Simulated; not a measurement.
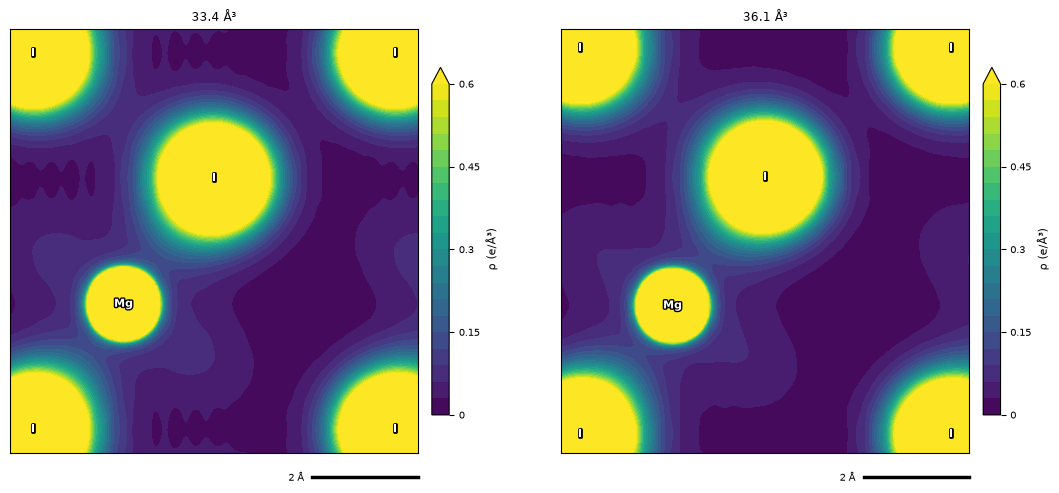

MgI₂. The valence electron density of cells scaled evenly to different volumes (given per atom above each panel), on the (110) plane of each (indices in the axes of the cell below), at one length scale and on one colour scale.

Method: Kohn-Sham DFT of a periodic cell, PBEsol, built-in PAW.

Core electrons are frozen (PAW), and the valence fields are smoothed inside the atomic spheres.

The largest cell:

```xyz
3
Lattice="4.2212 0.0000 0.0000 -2.1106 3.6557 0.0000 0.0000 0.0000 7.0149" Properties=species:S:1:pos:R:3 pbc="T T T"
I     2.1106    1.2185    5.2612
I     0.0000    2.4371    1.7537
Mg    0.0000    0.0000    0.0000
```

| volume (Å³/atom) | Mg–I contact in the plane (Å) | ρ at its midpoint (e/Å³) | pressure (GPa) | gap on the mesh (eV) | 
| --- | --- | --- | --- | --- |
| 33.36 | 2.925 | 0.256 | −0.2 | 3.45 | 
| 34.72 | 2.964 | ? | ? | ? | 
| 36.08 | 3.002 | 0.229 | −2.2 | 3.29 | 

Question: Estimate the missing row, and compare with the calculation.

Answer: Over the known rows ln ρ falls by 1.45 per Å of Mg–I distance (the line through the two), which gives 0.242 e/Å³ at 2.964 Å; the calculation gives 0.242 e/Å³. For the pressure, a straight line in volume between the neighbouring rows gives −1.2 GPa; the calculation gives −1.3. For the gap on the mesh, a straight line in volume between the neighbouring rows gives 3.37 eV; the calculation gives 3.41.

Time and hardware: 3 timed runs behind this (PBEsol single point; inputs of 3 atoms) needed 14 to 16 s of wall time each, on 2 threads of Intel Xeon at 2.5 GHz (Skylake/Cascade Lake). Launch command: `dft run input.yaml --threads 2 --pin off --max-ram 5632MiB --backend cpu --events-out ev --progress --plain --runs-dir out`. The hosts were shared with other jobs. The program was a development build.
